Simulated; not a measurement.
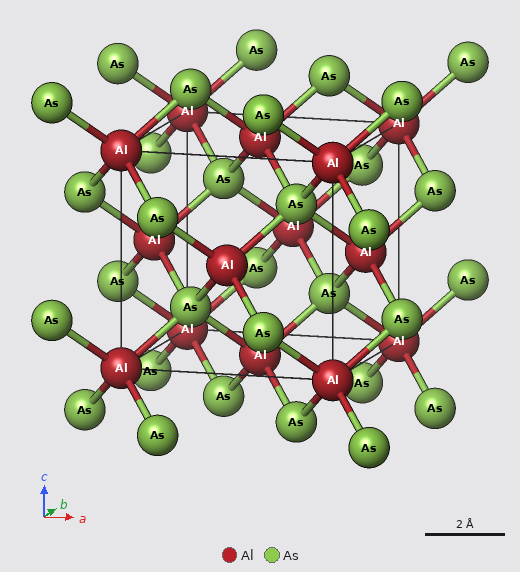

Reference structure: a symmetric starting cell of AlAs. Style: ball-and-stick. Shown: the conventional cell (4 times the calculation's cell), slightly off an axis. Lengths and directions refer to the drawn axes.

Theory: DFT PBE, scalar-relativistic, plane waves, PAW. (plane-wave cutoff 420 eV; k-point mesh 8 × 8 × 8; occupations gaussian; smearing width 0.02 eV; no spin polarisation)

The variant: All lengths are scaled by −0.6 % (volume −1.9 %), the atoms keeping their fractional coordinates. No relaxation follows. The starting cell wasn't computed here and needn't be at equilibrium, so the pressure needn't be due to the change alone.

Q: What is the effect?

A: Among the bonded contacts that change: Al–As 2.451 → 2.435 Å. The space group stays F-43m (No. 216). The pressure is 4.2 GPa (not all of it need come from the change, since the unchanged cell can be under pressure at this level too). All forces vanish by symmetry.

Cost: the PBE single point behind this (2 atoms in its input) took 3 s on one thread (processor not recorded). Launch command: `dft run input.yaml --threads 1 --pin off --max-ram 1331MiB --backend cpu --events-out ev --progress --plain --runs-dir out`. The program was a development build.
